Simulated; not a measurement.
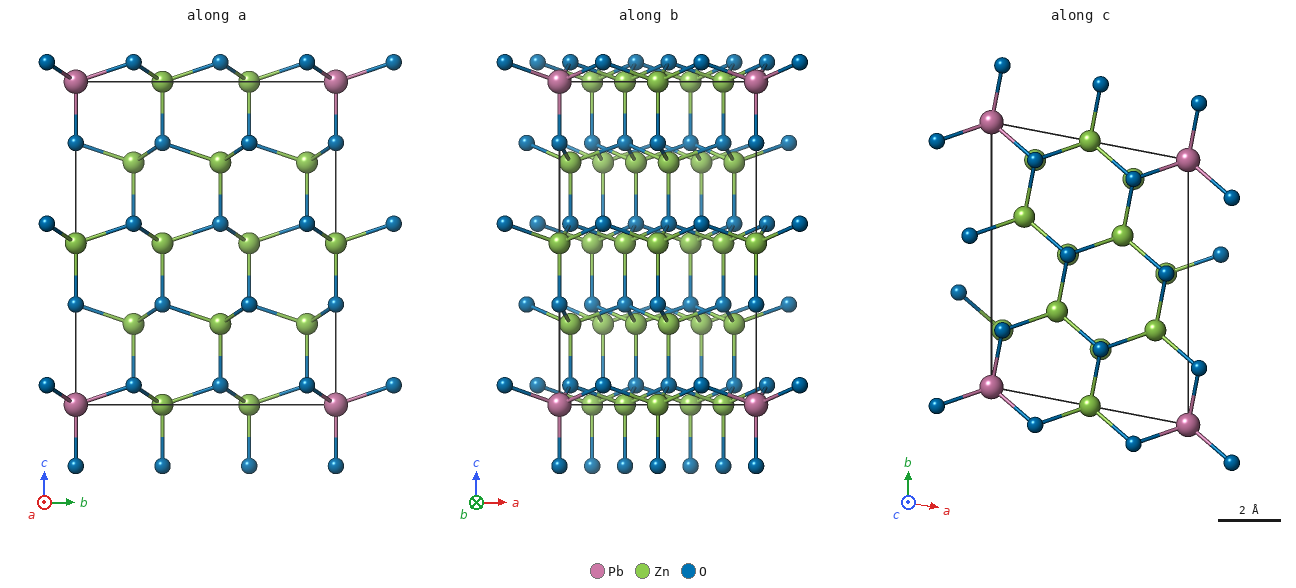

We look at a ball-and-stick model of the crystal along the a axis, along the b axis and along the c axis. Thin lines show the cell (the run's own, in a reduced setting), with boundary atoms drawn in all their periodic places. A few atoms beyond the faces are included.

The composition is Zn₂₃PbO₂₄.

Question: How many neighbours does Pb have, and of what kind?

Answer: Four O in a tetrahedral arrangement at about 2.0 Å.

Question: Describe the environment of the Zn atoms.

Answer: Four O in a tetrahedral arrangement at about 2.0 Å.

Question: Describe the bonded network.

Answer: The bonds build a three-dimensional framework.

The cell started as a structure listed in the Materials Project, repeated into a supercell with a point defect put in. Earlier steps of the study may have refined or changed the cell and positions. It was the input of a calculation with the program.

At this level of theory the cell isn't at rest (compressed, at 11 GPa and force components up to 4.2 eV/Å), so its distances can differ from those at equilibrium, the more so the softer the solid.

The run behind this (48 atoms in its input) needed 64 s of wall time on 4 threads of Arm Neoverse V2. Command: `dft run input.yaml --threads 4 --pin off --max-ram 8192MiB --backend cpu --events-out ev --progress --plain --runs-dir out`. The host was shared with other jobs. The program was a development build.
